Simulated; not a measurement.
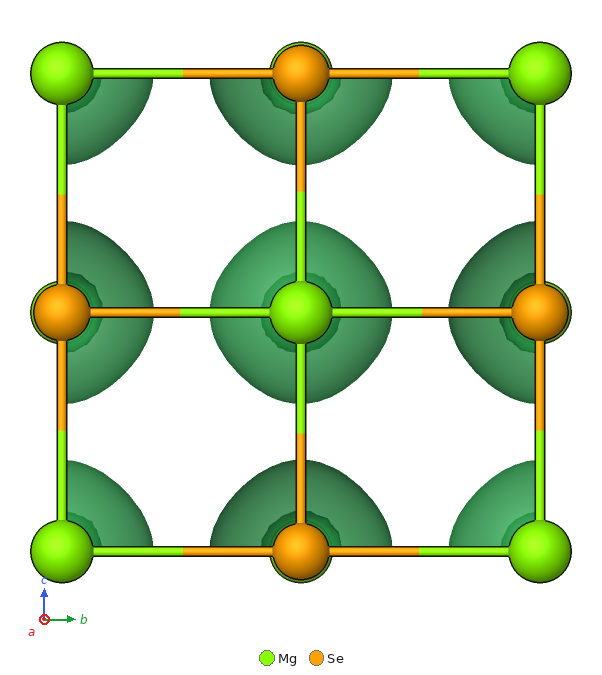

Figure 1: MgSe. Density of the Kohn–Sham states from −0.6 to 0.0 eV about the valence-band maximum (the top of the valence band), scaled to one electron a cell: green surface at 0.08 1/Å³, in the conventional cell seen along the a axis.

Space group Fm-3m; the calculation finds a residual pressure of about −2 GPa at this fixed cell.

The calculation used an electronic-structure code, DFT LDA, scalar-relativistic, plane waves, PAW.

The plotted fields are those of the smooth pseudo-waves, so they aren't physical inside the PAW spheres.

**Which atoms and orbitals make up these states?**

Löwdin projections on the PAW files' atomic orbitals give Se 4p (over 95 %).
In space (atomic cells sized by Bader volumes) the density divides as Se over 95 % and Mg little.

The run took 4.1 s on 1 thread of Arm Neoverse N1, on a shared host, peak memory 0.31 GiB.
